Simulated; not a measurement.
## Geometry relaxation, with input and output: C$_{10}$O (part 1 of 2)

- system: C$_{10}$O (slab, 11 atoms in the cell)
- method: DFT PBE+D3(BJ), scalar-relativistic, plane waves, PAW, no spin polarisation

The structure derives from a Materials Project entry. The input holds or restrains some coordinates. It belongs to a series of runs on one base structure; here: O over the place (0/4, 1/4) of the surface cell, its height relaxed.

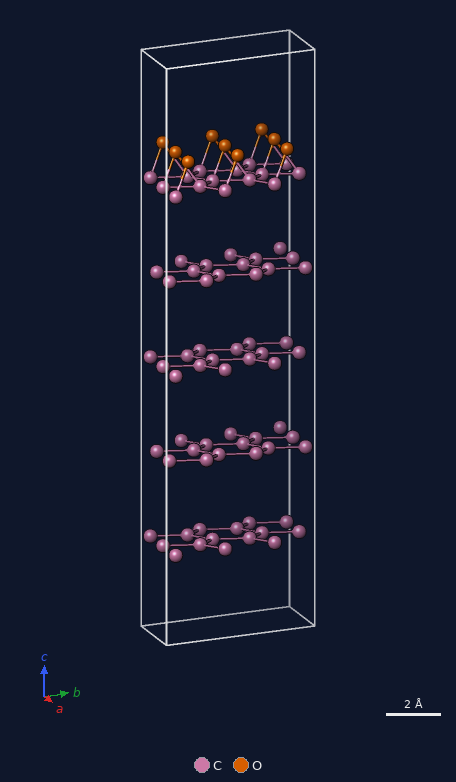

Figure 1. The input geometry (ball-and-stick view of the 2 × 3 repeat of the cell, with the vacuum cut short, seen slightly off an axis). An atom can appear more than once, as a periodic image. Near neighbours in the periodic cell (some may lie outside the picture): C has 3 C at 1.42 Å; C has 3 C at 1.42 Å and 1 O at 1.42 to 1.59 Å; O has 2 C at 1.42 to 1.59 Å.

Input
```yaml
crystal:
  lattice:
    - [2.4655379958, 0.0, 0.0]
    - [-1.2327689979, 2.1341461202, 0.0]
    - [0.0, 0.0, 32.5979677131]
  atoms:
    - { symbol: C, position: [0.0833101794, 0.1666203587, 0.2607524516] }
    - { symbol: C, position: [0.4166898207, 0.8333796413, 0.2607524516] }
    - { symbol: C, position: [0.5833101794, 0.1666203587, 0.3650391123] }
    - { symbol: C, position: [0.9166898206, 0.8333796413, 0.3650391123] }
    - { symbol: C, position: [0.0833101794, 0.1666203587, 0.469323241] }
    - { symbol: C, position: [0.4166898207, 0.8333796413, 0.469323241] }
    - { symbol: C, position: [0.5833101794, 0.1666203587, 0.5736099016] }
    - { symbol: C, position: [0.9166898206, 0.8333796413, 0.5736099016] }
    - { symbol: C, position: [0.0833101794, 0.1666203587, 0.6778940303] }
    - { symbol: C, position: [0.4166898207, 0.8333796413, 0.6778940303] }
    - { symbol: O, position: [0.0833101794, 0.4166203587, 0.7171602819] }
basis:
  ecutwfc: 420
kpoints:
  mp_grid: { grid: [12, 12, 1] }
hamiltonian:
  xc: pbe
  dispersion: d3bj
scf:
  occupations: { method: gaussian, width: 0.1 }
output:
  forces: true
  eigenvalues: true
  write_density: true
  write_potential: true
  elf: true
  volumetric_format: npy
relax:
  adjacent_minimum: "off"
  f_tol: 0.02
  max_steps: 25
  constraints: [{ sites: [0, 1, 2, 3, 4, 5, 6, 7, 8, 9] }, { site: 10, fix: xy }]
efield:
  axis: 3
  dipole_correction: true
  ramp_width: 0.04
```

Hardware: 2 threads of AMD EPYC (Zen 5), 32 GiB of memory available, shared host.

Command:
```bash
dft run input.yaml --threads 2 --pin off --max-ram 5120MiB --backend cpu --events-out ev --progress --plain --runs-dir out
```

What the program printed
```
Engine: dft, x86_64-unknown-linux-gnu
Pseudopotentials: kind: paw
Pseudopotential: C, paw, valence charge 4, recommended cutoff 420 eV (normal), C.paw
Pseudopotential: O, paw, valence charge 6, recommended cutoff 420 eV (normal), O.paw
Functional definition: PBE
  parameter kappa = 0.804
  parameter beta = 0.06672455060314922
  exchange = pbe_x(kappa = kappa, mu = beta*pi^2/3)
  correlation = pbe_c(beta = beta)
Crystal: 11 atoms, lattice volume = 171.525 Å³
Basis set: ecut = 420 eV, 3239 PW (Γ), exchange–correlation on 36×36×450 points (8 copies of the dense FFT grid, shifted against one another)
Bands: 34, of which v1, the nominal top of the filled ones, is band 23 counted from 1 (22 counted from 0)
Symmetry: 1 space group operations
Space group: P1 (ITA 1), of the structure as read, at distance tolerance 5.6e-5 Å
k-points: 74 of 144 (time reversal used)
Non-local potential: C, projectors of the file, l = 0: 2, l = 1: 2, l = 2: 1
Non-local potential: O, projectors of the file, l = 0: 2, l = 1: 2, l = 2: 1
PAW form: soft (Blöchl's): semilocal exchange-correlation on the pseudo side does not see the compensation charge
PAW one-centre angular grid: C, 110 points (default); XC on 64 Gauss nodes
PAW one-centre angular grid: O, 110 points (default); XC on 64 Gauss nodes
Initial density: superposition of atomic densities (neutral atoms: chi_scale 0, normalization atom), corrected by the library's trained network
Initial wavefunctions: pseudopotential atomic-orbital guess
Functional: x = pbe(κ = 0.804, μ = 0.2195149727645171), c = pbe(β = 0.06672455060314922)
SCF iter   1: F=—  HF=-3073.923750 eV  |F-HF|=—  |Δ(HF+E_count)|=         —  Δρ=1.21e-2  dr2=1.04e0  ethr=1.77e-3  p=-0.185 e·Å  D=-1.95e-1 V/Å  ΔV_dip=6.36 eV  dr2_dipole=5.58e-1  V_vac-E_F(+/−)=10.38/4.02 eV  ⟨swp⟩=11.2  Hψ=17665  notcnv=0  defer=57
efield: sawtooth ramp at fractional position 0.9690 (placed from the atoms, in the widest stretch of the axis that holds none; the zero of the levels goes with the place), width 0.0400; the density the first Hamiltonian is built on has a dipole p = -0.185 e·Å; the dipole correction subtracts the counter field D = -1.95e-1 V/Å, which shifts the + side's vacuum level by +6.36 eV against the − side's; the planar-averaged density in the ramp window peaks in size at 2.3e-5 e/Å³
preconditioner: auto → LDOS  [metal: Δε(μ)=0.045 eV  Ē_g=15.596 eV  σ=0.100 eV  W_gap=0.25  n_scr=22 (ndim 8)  ℏωp=19.2 eV  f_vac=0.450  D(μ)=0.92/eV (n_scr^D=10)  β→1.0]
SCF iter   2: F=—  HF=-3073.887312 eV  |F-HF|=—  |Δ(HF+E_count)|=   3.64e-2  Δρ=1.08e-2  dr2=4.69e-1  ethr=1.77e-3  p=-0.045 e·Å  D=-4.72e-2 V/Å  ΔV_dip=1.54 eV  dr2_dipole=2.06e-1  V_vac-E_F(+/−)=6.62/5.08 eV  ⟨swp⟩=3.9  Hψ=4590  notcnv=0  defer=360
SCF iter   3: F=—  HF=-3073.821240 eV  |F-HF|=—  |Δ(HF+E_count)|=   6.61e-2  Δρ=2.21e-3  dr2=9.20e-2  ethr=1.02e-3  p=-0.080 e·Å  D=-8.49e-2 V/Å  ΔV_dip=2.77 eV  dr2_dipole=5.13e-2  V_vac-E_F(+/−)=7.12/4.35 eV  ⟨swp⟩=2.8  Hψ=3814  notcnv=0  defer=335
SCF iter   4: F=—  HF=-3073.808743 eV  |F-HF|=—  |Δ(HF+E_count)|=   1.25e-2  Δρ=2.48e-3  dr2=6.06e-2  ethr=2.00e-4  p=-0.094 e·Å  D=-9.88e-2 V/Å  ΔV_dip=3.22 eV  dr2_dipole=3.59e-2  V_vac-E_F(+/−)=7.58/4.36 eV  ⟨swp⟩=1.8  Hψ=3270  notcnv=0  defer=320
SCF iter   5: F=—  HF=-3073.803924 eV  |F-HF|=—  |Δ(HF+E_count)|=   4.82e-3  Δρ=5.23e-4  dr2=1.54e-3  ethr=1.32e-4  p=-0.102 e·Å  D=-1.07e-1 V/Å  ΔV_dip=3.49 eV  dr2_dipole=6.26e-4  V_vac-E_F(+/−)=7.74/4.24 eV  ⟨swp⟩=1.8  Hψ=2449  notcnv=0  defer=318
SCF iter   6: F=—  HF=-3073.803925 eV  |F-HF|=—  |Δ(HF+E_count)|=   1.15e-6  Δρ=3.37e-4  dr2=1.36e-3  ethr=3.35e-6  p=-0.100 e·Å  D=-1.05e-1 V/Å  ΔV_dip=3.42 eV  dr2_dipole=8.12e-4  V_vac-E_F(+/−)=7.70/4.28 eV  ⟨swp⟩=2.1  Hψ=3821  notcnv=0  defer=307
SCF iter   7: F=—  HF=-3073.803923 eV  |F-HF|=—  |Δ(HF+E_count)|=   1.80e-6  Δρ=1.73e-4  dr2=5.91e-4  ethr=2.95e-6  p=-0.100 e·Å  D=-1.05e-1 V/Å  ΔV_dip=3.44 eV  dr2_dipole=3.60e-4  V_vac-E_F(+/−)=7.68/4.25 eV  ⟨swp⟩=1.1  Hψ=2118  notcnv=0  defer=306
SCF iter   8: F=—  HF=-3073.803912 eV  |F-HF|=—  |Δ(HF+E_count)|=   1.16e-5  Δρ=8.06e-5  dr2=1.62e-4  ethr=1.28e-6  p=-0.100 e·Å  D=-1.05e-1 V/Å  ΔV_dip=3.42 eV  dr2_dipole=1.12e-4  V_vac-E_F(+/−)=7.68/4.25 eV  ⟨swp⟩=1.0  Hψ=2102  notcnv=0  defer=306
iter 9 did not close the SCF: its close was put off until two iterations running show no level that it waits for move by more than its bar (scf_convergence_deferred on its scf_iter line)
SCF iter   9: F=-3073.803904 eV  HF=-3073.803907 eV  |F-HF|=2.68e-6  |Δ(HF+E_count)|=   5.22e-6  Δρ=1.15e-5  dr2=1.94e-6  ethr=2.17e-8  p=-0.099 e·Å  D=-1.05e-1 V/Å  ΔV_dip=3.41 eV  dr2_dipole=1.09e-6  V_vac-E_F(+/−)=7.67/4.26 eV  ⟨swp⟩=31.3  Hψ=29155  notcnv=0
iter 10 did not close the SCF: its close was put off until two iterations running show no level that it waits for move by more than its bar (scf_convergence_deferred on its scf_iter line)
SCF iter  10: F=-3073.803907 eV  HF=-3073.803907 eV  |F-HF|=3.95e-9  |Δ(HF+E_count)|=   1.47e-7  Δρ=2.97e-6  dr2=4.19e-8  ethr=4.23e-9  p=-0.099 e·Å  D=-1.05e-1 V/Å  ΔV_dip=3.41 eV  dr2_dipole=2.59e-8  V_vac-E_F(+/−)=7.67/4.26 eV  ⟨swp⟩=13.9  Hψ=19697  notcnv=0
SCF iter  11: F=-3073.803907 eV  HF=-3073.803907 eV  |F-HF|=3.67e-9  |Δ(HF+E_count)|=   4.53e-8  Δρ=1.05e-6  dr2=3.69e-9  ethr=9.11e-11  p=-0.099 e·Å  D=-1.05e-1 V/Å  ΔV_dip=3.41 eV  dr2_dipole=9.66e-10  V_vac-E_F(+/−)=7.67/4.26 eV  ⟨swp⟩=11.9  Hψ=17842  notcnv=0
SCF 1 converged in 11 iterations: F = -3073.803907 eV  dr2 = 3.69e-9
  greatest PAW one-centre occupation: 0.890 electrons in one spin orbital (limit 2), on the O atom at site 10 (counted from 0), in its partial waves of l = 0
relax step   1: F+E_penalty+E_count = -3073.80390673 eV  Δ(F+E_penalty+E_count) = +0.000e0 eV  max|allowed force component| = 2.061e-1 eV/Å  Δτ_max = 0.0000 Å  (11 SCF iters, dr2 threshold 1.00e-5 eV, accepted)
Initial density: handed on by an earlier stage of this run
Initial wavefunctions: those handed on with the density
iter 1 solved again at ethr=1.12e-6 eV; its pass at ethr=3.10e-3 eV (dr2=5.14e-4 eV) is discarded
SCF iter   1: F=—  HF=-3073.804371 eV  |F-HF|=—  |Δ(HF+E_count)|=         —  Δρ=4.22e-4  dr2=5.18e-4  ethr=1.12e-6  p=-0.099 e·Å  D=-1.05e-1 V/Å  ΔV_dip=3.41 eV  dr2_dipole=2.94e-4  V_vac-E_F(+/−)=7.66/4.25 eV  ⟨swp⟩=1.8  Hψ=6964  notcnv=0
efield: sawtooth ramp at fractional position 0.9690 (handed on by an earlier solve), width 0.0400; the density the first Hamiltonian is built on has a dipole p = -0.099 e·Å; the dipole correction subtracts the counter field D = -1.05e-1 V/Å, which shifts the + side's vacuum level by +3.41 eV against the − side's; the planar-averaged density in the ramp window peaks in size at 1.5e-6 e/Å³
preconditioner: auto → LDOS  [metal: Δε(μ)=0.024 eV  Ē_g=15.624 eV  σ=0.100 eV  W_gap=0.14  n_scr=22 (ndim 8)  ℏωp=19.2 eV  f_vac=0.451  D(μ)=0.60/eV (n_scr^D=8)  β→1.0]
SCF iter   2: F=—  HF=-3073.804313 eV  |F-HF|=—  |Δ(HF+E_count)|=   5.75e-5  Δρ=1.41e-4  dr2=2.19e-5  ethr=1.12e-6  p=-0.099 e·Å  D=-1.05e-1 V/Å  ΔV_dip=3.41 eV  dr2_dipole=5.49e-9  V_vac-E_F(+/−)=7.67/4.26 eV  ⟨swp⟩=2.0  Hψ=3159  notcnv=0
SCF iter   3: F=—  HF=-3073.804323 eV  |F-HF|=—  |Δ(HF+E_count)|=   1.04e-5  Δρ=4.20e-5  dr2=6.34e-6  ethr=5.77e-9  p=-0.099 e·Å  D=-1.04e-1 V/Å  ΔV_dip=3.40 eV  dr2_dipole=3.34e-8  V_vac-E_F(+/−)=7.66/4.26 eV  ⟨swp⟩=21.9  Hψ=28918  notcnv=0
iter 4 did not close the SCF: its close was put off until two iterations running show no level that it waits for move by more than its bar (scf_convergence_deferred on its scf_iter line)
SCF iter   4: F=-3073.804322 eV  HF=-3073.804323 eV  |F-HF|=3.96e-7  |Δ(HF+E_count)|=   5.49e-7  Δρ=1.73e-5  dr2=9.76e-7  ethr=5.77e-9  p=-0.099 e·Å  D=-1.04e-1 V/Å  ΔV_dip=3.40 eV  dr2_dipole=6.69e-8  V_vac-E_F(+/−)=7.66/4.26 eV  ⟨swp⟩=18.0  Hψ=23550  notcnv=0
SCF iter   5: F=-3073.804323 eV  HF=-3073.804323 eV  |F-HF|=5.38e-7  |Δ(HF+E_count)|=   1.27e-7  Δρ=4.04e-6  dr2=1.94e-8  ethr=2.12e-9  p=-0.099 e·Å  D=-1.04e-1 V/Å  ΔV_dip=3.40 eV  dr2_dipole=2.97e-9  V_vac-E_F(+/−)=7.66/4.26 eV  ⟨swp⟩=11.1  Hψ=19368  notcnv=0
SCF 2 converged in 5 iterations: F = -3073.804323 eV  dr2 = 1.94e-8
relax step   2: F+E_penalty+E_count = -3073.80432327 eV  Δ(F+E_penalty+E_count) = -4.165e-4 eV  max|allowed force component| = 1.243e-1 eV/Å  Δτ_max = 0.0025 Å  (5 SCF iters, dr2 threshold 2.65e-6 eV, accepted)
SCF iter   1: F=—  HF=-3073.804726 eV  |F-HF|=—  |Δ(HF+E_count)|=         —  Δρ=6.47e-4  dr2=1.26e-3  ethr=2.62e-5  p=-0.099 e·Å  D=-1.04e-1 V/Å  ΔV_dip=3.40 eV  dr2_dipole=7.12e-4  V_vac-E_F(+/−)=7.65/4.24 eV  ⟨swp⟩=1.5  Hψ=3775  notcnv=0  defer=10
efield: sawtooth ramp at fractional position 0.9690 (handed on by an earlier solve), width 0.0400; the density the first Hamiltonian is built on has a dipole p = -0.099 e·Å; the dipole correction subtracts the counter field D = -1.04e-1 V/Å, which shifts the + side's vacuum level by +3.40 eV against the − side's; the planar-averaged density in the ramp window peaks in size at 1.5e-6 e/Å³
preconditioner: auto → LDOS  [metal: Δε(μ)=0.034 eV  Ē_g=15.615 eV  σ=0.100 eV  W_gap=0.19  n_scr=22 (ndim 8)  ℏωp=19.2 eV  f_vac=0.451  D(μ)=0.62/eV (n_scr^D=8)  β→1.0]
SCF iter   2: F=—  HF=-3073.804629 eV  |F-HF|=—  |Δ(HF+E_count)|=   9.68e-5  Δρ=2.06e-4  dr2=5.29e-5  ethr=2.74e-6  p=-0.099 e·Å  D=-1.05e-1 V/Å  ΔV_dip=3.41 eV  dr2_dipole=3.74e-7  V_vac-E_F(+/−)=7.67/4.26 eV  ⟨swp⟩=2.0  Hψ=4008  notcnv=0  defer=15
SCF iter   3: F=—  HF=-3073.804565 eV  |F-HF|=—  |Δ(HF+E_count)|=   6.36e-5  Δρ=6.32e-5  dr2=2.03e-5  ethr=1.15e-7  p=-0.098 e·Å  D=-1.04e-1 V/Å  ΔV_dip=3.39 eV  dr2_dipole=2.87e-7  V_vac-E_F(+/−)=7.64/4.26 eV  ⟨swp⟩=2.9  Hψ=4113  notcnv=0  defer=15
SCF iter   4: F=—  HF=-3073.804563 eV  |F-HF|=—  |Δ(HF+E_count)|=   2.03e-6  Δρ=2.81e-5  dr2=3.01e-6  ethr=4.40e-8  p=-0.099 e·Å  D=-1.04e-1 V/Å  ΔV_dip=3.39 eV  dr2_dipole=2.17e-7  V_vac-E_F(+/−)=7.65/4.26 eV  ⟨swp⟩=2.0  Hψ=3289  notcnv=0  defer=15
iter 5 did not close the SCF: its close was put off until two iterations running show no level that it waits for move by more than its bar (scf_convergence_deferred on its scf_iter line)
SCF iter   5: F=-3073.804564 eV  HF=-3073.804563 eV  |F-HF|=8.44e-7  |Δ(HF+E_count)|=   2.37e-7  Δρ=6.94e-6  dr2=9.55e-8  ethr=2.10e-9  p=-0.099 e·Å  D=-1.04e-1 V/Å  ΔV_dip=3.39 eV  dr2_dipole=1.33e-8  V_vac-E_F(+/−)=7.65/4.26 eV  ⟨swp⟩=20.5  Hψ=23380  notcnv=0
iter 6 did not close the SCF: its close was put off until two iterations running show no level that it waits for move by more than its bar (scf_convergence_deferred on its scf_iter line)
SCF iter   6: F=-3073.804564 eV  HF=-3073.804564 eV  |F-HF|=1.06e-7  |Δ(HF+E_count)|=   8.24e-7  Δρ=1.08e-6  dr2=2.80e-9  ethr=2.08e-10  p=-0.099 e·Å  D=-1.04e-1 V/Å  ΔV_dip=3.39 eV  dr2_dipole=2.84e-10  V_vac-E_F(+/−)=7.65/4.26 eV  ⟨swp⟩=13.9  Hψ=19619  notcnv=0
SCF iter   7: F=-3073.804564 eV  HF=-3073.804564 eV  |F-HF|=2.32e-9  |Δ(HF+E_count)|=   1.06e-7  Δρ=2.70e-7  dr2=1.62e-10  ethr=6.09e-12  p=-0.099 e·Å  D=-1.04e-1 V/Å  ΔV_dip=3.39 eV  dr2_dipole=3.78e-11  V_vac-E_F(+/−)=7.65/4.26 eV  ⟨swp⟩=11.6  Hψ=17143  notcnv=0
SCF 3 converged in 7 iterations: F = -3073.804564 eV  dr2 = 1.62e-10
  greatest PAW one-centre occupation: 0.891 electrons in one spin orbital (limit 2), on the O atom at site 10 (counted from 0), in its partial waves of l = 0
relax step   3: F+E_penalty+E_count = -3073.80456389 eV  Δ(F+E_penalty+E_count) = -2.406e-4 eV  max|allowed force component| = 1.280e-3 eV/Å  Δτ_max = 0.0038 Å  (7 SCF iters, dr2 threshold 9.65e-7 eV, accepted)
iter 1 solved again at ethr=2.57e-12 eV; its pass at ethr=3.10e-3 eV (dr2=1.18e-9 eV) is discarded
SCF iter   1: F=—  HF=-3073.804577 eV  |F-HF|=—  |Δ(HF+E_count)|=         —  Δρ=8.95e-7  dr2=9.32e-10  ethr=2.57e-12  p=-0.099 e·Å  D=-1.04e-1 V/Å  ΔV_dip=3.39 eV  dr2_dipole=1.09e-10  V_vac-E_F(+/−)=7.65/4.26 eV  ⟨swp⟩=2.5  Hψ=8484  notcnv=0
efield: sawtooth ramp at fractional position 0.9690 (handed on by an earlier solve), width 0.0400; the density the first Hamiltonian is built on has a dipole p = -0.099 e·Å; the dipole correction subtracts the counter field D = -1.04e-1 V/Å, which shifts the + side's vacuum level by +3.39 eV against the − side's; the planar-averaged density in the ramp window peaks in size at 1.5e-6 e/Å³
preconditioner: auto → LDOS  [metal: Δε(μ)=0.108 eV  Ē_g=15.619 eV  σ=0.100 eV  W_gap=0.46  n_scr=22 (ndim 8)  ℏωp=19.2 eV  f_vac=0.451  D(μ)=0.58/eV (n_scr^D=8)  β→1.0]
SCF iter   2: F=-3073.804564 eV  HF=-3073.804564 eV  |F-HF|=3.04e-9  |Δ(HF+E_count)|=   1.29e-5  Δρ=9.02e-7  dr2=1.84e-9  ethr=2.03e-12  p=-0.099 e·Å  D=-1.04e-1 V/Å  ΔV_dip=3.39 eV  dr2_dipole=1.38e-10  V_vac-E_F(+/−)=7.65/4.26 eV  ⟨swp⟩=11.2  Hψ=18028  notcnv=0
SCF 4 converged in 2 iterations: F = -3073.804564 eV  dr2 = 1.84e-9
relax step   4: F+E_penalty+E_count = -3073.80456389 eV  Δ(F+E_penalty+E_count) = +1.400e-9 eV  max|allowed force component| = 1.273e-3 eV/Å  Δτ_max = 0.0000 Å  (2 SCF iters, accepted)
```

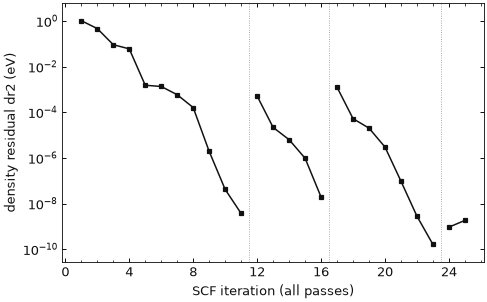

Figure 2. Convergence of the self-consistent field: density residual dr2 against the SCF iteration. The dotted lines part the SCF passes of the relaxation: geometry steps, rejected trials and re-solves on a re-selected basis. The passes take 11, 5, 7 and 2 iterations.

Time and hardware: the PBE+D3(BJ) relaxation behind this (11 atoms in its input) needed 29 s (wall time) on 2 threads of AMD EPYC 9R45 (Zen 5). The machine was shared with other jobs. The program was a development build.
